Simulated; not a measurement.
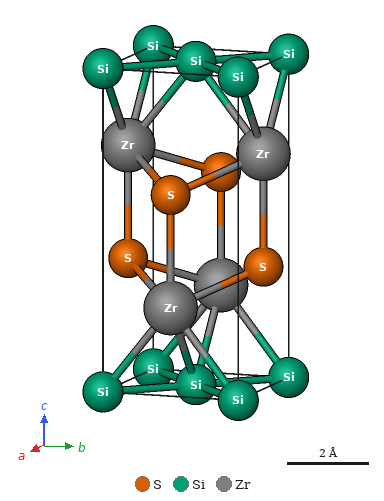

The structure above is drawn in ball-and-stick style and viewed slightly off an axis. The box is the simulation cell; atoms on or close to its faces, edges and corners are drawn wherever they repeat.

```yaml
crystal:
  lattice:
    - [3.57076, 0.00000, 0.00000]
    - [0.00000, 3.57076, 0.00000]
    - [0.00000, 0.00000, 8.11583]
  atoms:
    - { symbol: S, position: [0.00000, 0.50000, 0.62200] }
    - { symbol: S, position: [0.50000, 0.00000, 0.37800] }
    - { symbol: Si, position: [0.00000, 0.00000, 0.00000] }
    - { symbol: Si, position: [0.50000, 0.50000, 0.00000] }
    - { symbol: Zr, position: [0.00000, 0.50000, 0.27250] }
    - { symbol: Zr, position: [0.50000, 0.00000, 0.72750] }
```

Results below were computed with DFT, PAW plane waves, PBE, spin-orbit; the settings were wavefunction cutoff 420 eV, k-grid 7×7×3, Methfessel-Paxton smearing of 0.051 eV, no moments seeded, so the run stays non-magnetic, spinor wavefunctions.

**What are the atomic charges by Bader's partition?**

Zr +1.70 e; Si -0.55 e; S -1.15 e.

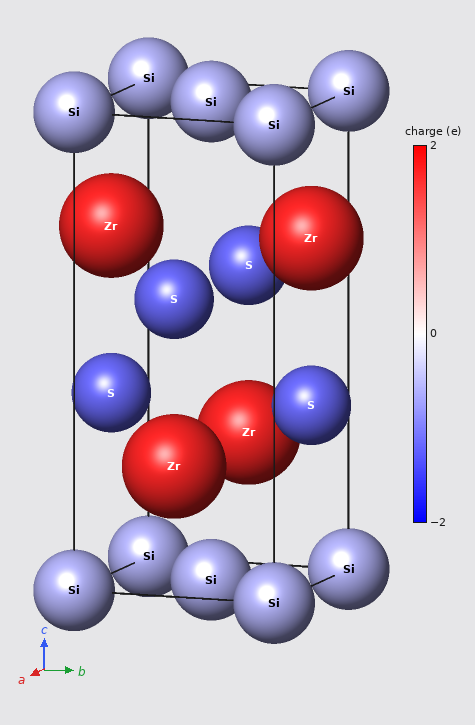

The atoms coloured by those charges.

The model is a structure as deposited in the Crystallography Open Database, scaled to 102.3 % of the listed volume; its atoms and cell weren't optimised. A calculation with the program used it as input.

Timing: the run behind this (6 atoms in its input) took 53 s of wall time on 2 threads (processor not recorded). The program was a development build.
